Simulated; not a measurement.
## Ge: 6 runs along one coordinate

System: Ge (8 atoms in the cell).
Method: DFT PBE, scalar-relativistic, plane waves, PAW, no spin polarisation.

The 6 runs differ only in the geometry, by a shift of atoms along one path in a fixed cell. The shift s is measured from run 4: Ge1 moves along the Cartesian direction (1.00, 0.00, 0.00), and Ge2, Ge3, Ge4, Ge5, Ge6, Ge7 and Ge8 with it in fixed proportion. The structure derives from a Materials Project entry.

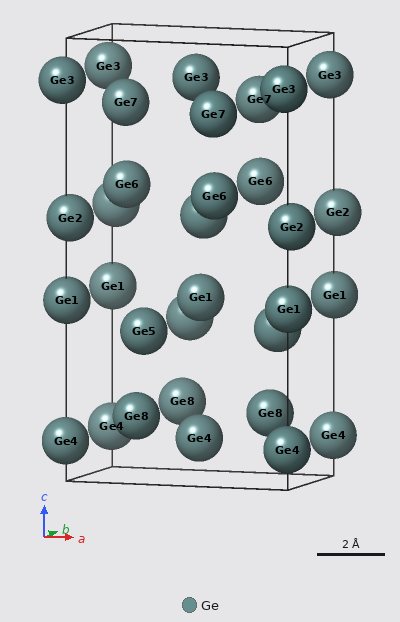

Figure 1. The structure of run 4 (spheres-only view of the cell 2 times as large as that of the calculation, set on its symmetry axes, seen slightly off an axis; atoms are numbered from 1 in the order of the input).

**Input of run 4**
```yaml
crystal:
  lattice:
    - [4.0658733778, 0.0, 0.0]
    - [-2.0329366889, 3.5211496337, 0.0]
    - [0.0, 0.0, 13.336334622]
  atoms:
    - { symbol: Ge, position: [-0.0579333724, -0.0145355027, 0.4067747484] }
    - { symbol: Ge, position: [-0.0433978698, 0.0145355027, 0.5932252516] }
    - { symbol: Ge, position: [0.0433978698, -0.0145355027, 0.9067747484] }
    - { symbol: Ge, position: [0.0579333724, 0.0145355027, 0.0932252516] }
    - { symbol: Ge, position: [0.2936184624, 0.6813209715, 0.3442031026] }
    - { symbol: Ge, position: [0.6122974909, 0.3186790285, 0.6557968974] }
    - { symbol: Ge, position: [0.7210358424, 0.3479876381, 0.8442031026] }
    - { symbol: Ge, position: [0.3730482043, 0.6520123619, 0.1557968974] }
basis:
  ecutwfc: 420
kpoints:
  mp_grid: { grid: [12, 12, 4] }
hamiltonian:
  xc: pbe
scf:
  occupations: { method: gaussian, width: 0.15 }
output:
  forces: true
  stress: true
  eigenvalues: true
```

Command:
```bash
dft run input.yaml --threads 4 --pin off --max-ram 8192MiB --backend cpu --events-out ev --progress --plain --runs-dir out
```

Run 5 differs from it as follows:
```diff
-    - { symbol: Ge, position: [-0.0579333724, -0.0145355027, 0.4067747484] }
-    - { symbol: Ge, position: [-0.0433978698, 0.0145355027, 0.5932252516] }
-    - { symbol: Ge, position: [0.0433978698, -0.0145355027, 0.9067747484] }
-    - { symbol: Ge, position: [0.0579333724, 0.0145355027, 0.0932252516] }
-    - { symbol: Ge, position: [0.2936184624, 0.6813209715, 0.3442031026] }
-    - { symbol: Ge, position: [0.6122974909, 0.3186790285, 0.6557968974] }
-    - { symbol: Ge, position: [0.7210358424, 0.3479876381, 0.8442031026] }
-    - { symbol: Ge, position: [0.3730482043, 0.6520123619, 0.1557968974] }
+    - { symbol: Ge, position: [-0.0326005619, -0.0145355027, 0.4067747484] }
+    - { symbol: Ge, position: [-0.0180650592, 0.0145355027, 0.5932252516] }
+    - { symbol: Ge, position: [0.0180650592, -0.0145355027, 0.9067747484] }
+    - { symbol: Ge, position: [0.0326005619, 0.0145355027, 0.0932252516] }
+    - { symbol: Ge, position: [0.3171394741, 0.6813209715, 0.3442031026] }
+    - { symbol: Ge, position: [0.6358185026, 0.3186790285, 0.6557968974] }
+    - { symbol: Ge, position: [0.6975148307, 0.3479876381, 0.8442031026] }
+    - { symbol: Ge, position: [0.3495271926, 0.6520123619, 0.1557968974] }
```

**Results, with one run withheld**

```tsv
run	shift s of Ge1 (Å)	free energy per atom, from the lowest run given (meV)	pressure (GPa)	force along the path (eV/Å)
1	−0.3090	79.57	0.12	2.486
2	−0.2060	50.48	0.11	2.016
3	−0.1030	27.90	0.15	1.487
4	0.0000	12.16	0.22	0.962
5	0.1030	?	?	?
6	0.2060	0.00	0.29	0.000
```

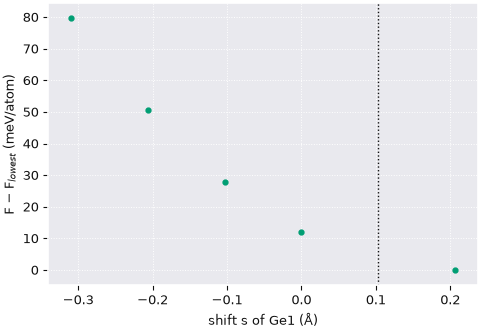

Figure 2. Free energy per atom of the runs given; the dotted line marks run 5.

What should run 5 give?

A cubic polynomial in the coordinate, fitted to the 5 runs given, misses them by at most 0.07 meV per atom. With x = s + 0.0824, it reads F = 24.272 − 172.98 x + 311.26 x² − 11.31 x³ (meV per atom). At run 5 it gives 2.83 meV per atom, and the run itself gives 2.99. The slope of the fit gives a force −dF/ds of 0.470 eV/Å along the path (summed over the atoms that move), and the printed forces give 0.467 eV/Å. The fit has its minimum at s = 0.1998 Å.

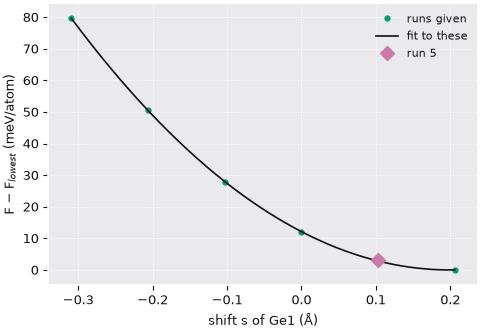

Figure 3. The fit and the withheld run.

**Output, shortened to warnings, some set-up lines, iterations and results (run 5)**
```
Basis set: ecut = 420 eV, 3693 PW (Γ), exchange–correlation on 60×60×180 points (8 copies of the dense FFT grid, shifted against one another)
Symmetry: 2 space group operations
k-points: 164 of 576 (time reversal used)
Initial density: superposition of atomic densities (neutral atoms: chi_scale 0, normalization atom), corrected by the library's trained network
[...]
SCF iter   1: F=—  HF=-34359.567991 eV  |F-HF|=—  |Δ(HF+E_count)|=         —  Δρ=1.46e-3  dr2=5.70e-3  ethr=1.77e-3  ⟨swp⟩=5.5  Hψ=38986  notcnv=0
SCF iter   2: F=—  HF=-34359.567837 eV  |F-HF|=—  |Δ(HF+E_count)|=   1.54e-4  Δρ=1.40e-3  dr2=4.96e-3  ethr=5.09e-6  ⟨swp⟩=2.0  Hψ=22150  notcnv=0
SCF iter   3: F=—  HF=-34359.565628 eV  |F-HF|=—  |Δ(HF+E_count)|=   2.21e-3  Δρ=4.52e-4  dr2=2.13e-3  ethr=4.43e-6  ⟨swp⟩=2.0  Hψ=19549  notcnv=0
SCF iter   4: F=—  HF=-34359.565139 eV  |F-HF|=—  |Δ(HF+E_count)|=   4.89e-4  Δρ=1.60e-4  dr2=1.39e-4  ethr=1.90e-6  ⟨swp⟩=2.0  Hψ=12245  notcnv=0
SCF iter   5: F=—  HF=-34359.565079 eV  |F-HF|=—  |Δ(HF+E_count)|=   5.98e-5  Δρ=3.68e-5  dr2=4.45e-6  ethr=1.24e-7  ⟨swp⟩=2.0  Hψ=19532  notcnv=0
SCF iter   6: F=—  HF=-34359.565095 eV  |F-HF|=—  |Δ(HF+E_count)|=   1.57e-5  Δρ=1.26e-5  dr2=4.24e-7  ethr=3.98e-9  ⟨swp⟩=3.0  Hψ=19602  notcnv=0
SCF iter   7: F=-34359.565094 eV  HF=-34359.565095 eV  |F-HF|=1.06e-7  |Δ(HF+E_count)|=   1.88e-7  Δρ=5.08e-6  dr2=7.11e-8  ethr=8.93e-11  ⟨swp⟩=8.3  Hψ=49231  notcnv=0
SCF 1 converged in 7 iterations: F = -34359.565094 eV  dr2 = 7.11e-8
SCF converged after 7 iterations
Free energy (F): -34359.565094 eV
Harris-Foulkes:  -34359.565095 eV  (|F-HF|=1.06e-7)
Internal energy: -34359.560502 eV  (E = F + TS)
E sigma→0 (E₀):  -34359.562798 eV
Entropy (-TS):   -0.004593 eV (-0.574 meV/atom)
Fermi energy:    7.999259 eV
--- Per-component energies (eV) ---
  E_band       = -1261.881199
  E_kinetic    = 887.088704
  E_local      = -20083.657475  (includes V_loc(G=0)·N_el)
  E_nonlocal   = 3345.557289
  E_hartree    = 8801.487116
  E_xc         = -602.388532
  E_vxc        = -513.893489  (∫ρ·V_xc dr)
  E_paw        = -16157.022214  (= ΣΔE_a)
  E_vpaw       = -2499.929783  (= ΣTr[D̂ρ^β])
  E_aug_tail   = 0.002438  (compensation charges beyond the density's cutoff)
  E_ewald      = -10550.627826
  E_smearing   = -0.004593  (= −TS)
  E_closure    = 0.000000  (closes the sum)
  Σ components = -34359.565094   (vs F -34359.565094, Δ=0.00e0)
--- Forces (eV/Å), atoms counted from 1 ---
  atom   1  Ge     0.07149707     0.93742517     0.07625611
  atom   2  Ge     0.07149707    -0.93742517    -0.07625611
  atom   3  Ge    -0.05496861     1.14853272     0.08550993
  atom   4  Ge    -0.05496861    -1.14853272    -0.08550993
  atom   5  Ge     0.04948777    -0.95223020    -0.10310687
  atom   6  Ge     0.04948777     0.95223020     0.10310687
  atom   7  Ge    -0.06601717    -1.15090695    -0.11215039
  atom   8  Ge    -0.06601717     1.15090695     0.11215039
  max |Σ_I F_I| component: 1.88e-6 eV/Å
--- Stress (GPa, compression-positive) ---
        0.242273       0.000000       0.000000
        0.000000       0.562403       1.628456
        0.000000       1.628456       0.010740
  P = ⅓ Tr σ = 0.2718 GPa (2.718 kbar)
```

Run times: 6 timed runs behind this (PBE single point; inputs of 8 atoms) needed 16 to 32 s of wall time each (median 25 s), on 4 threads of Intel Xeon Platinum 8488C (Sapphire Rapids). The hosts were shared, and the program was a development build.
